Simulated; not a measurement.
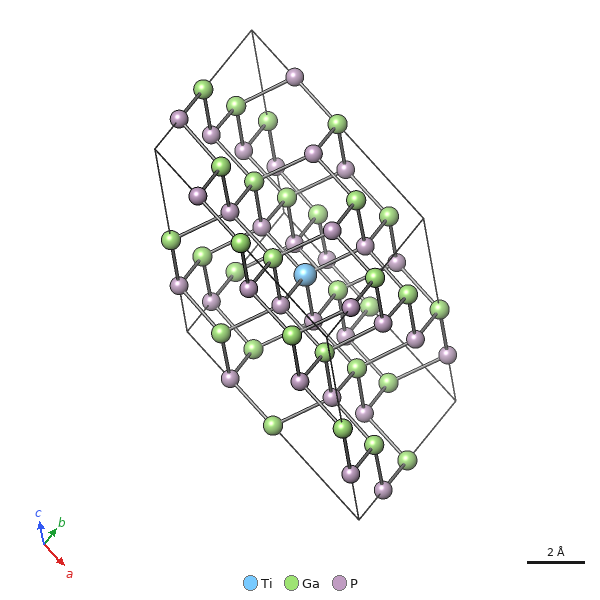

Ball-and-stick model, viewed from a general direction. Lines trace the edges of the supercell. The host is GaP, in a cell of 32 sites, and the cell carries a charge of +1.

Which defect is modelled here, and what are its neighbours?

Titanium on a gallium site (a substitutional impurity). It is bonded to four P in a tetrahedral arrangement at about 2.4 Å.

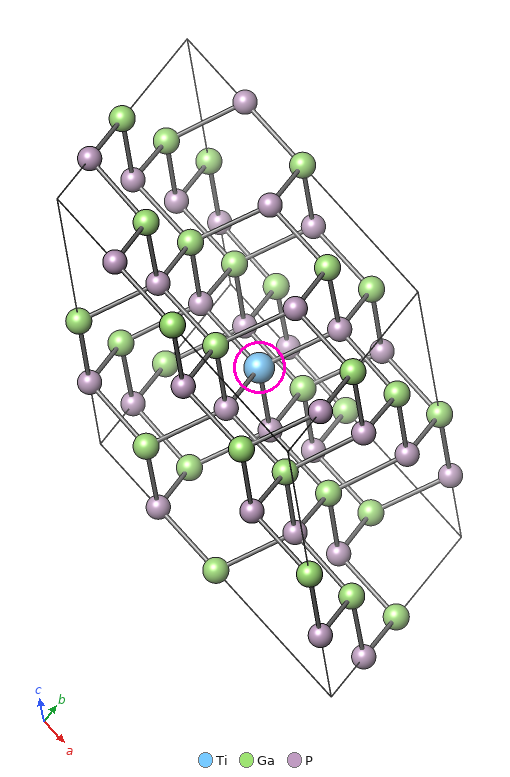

The same cell with a ring at the defect's site.

The atoms were relaxed in the host's cell with DFT r2SCAN, scalar-relativistic, plane waves, PAW.

Cost: the r2SCAN relaxation behind this took 3.8 min on 8 threads of Intel Xeon at 2.5 GHz (Skylake/Cascade Lake). Shared machine; development build.
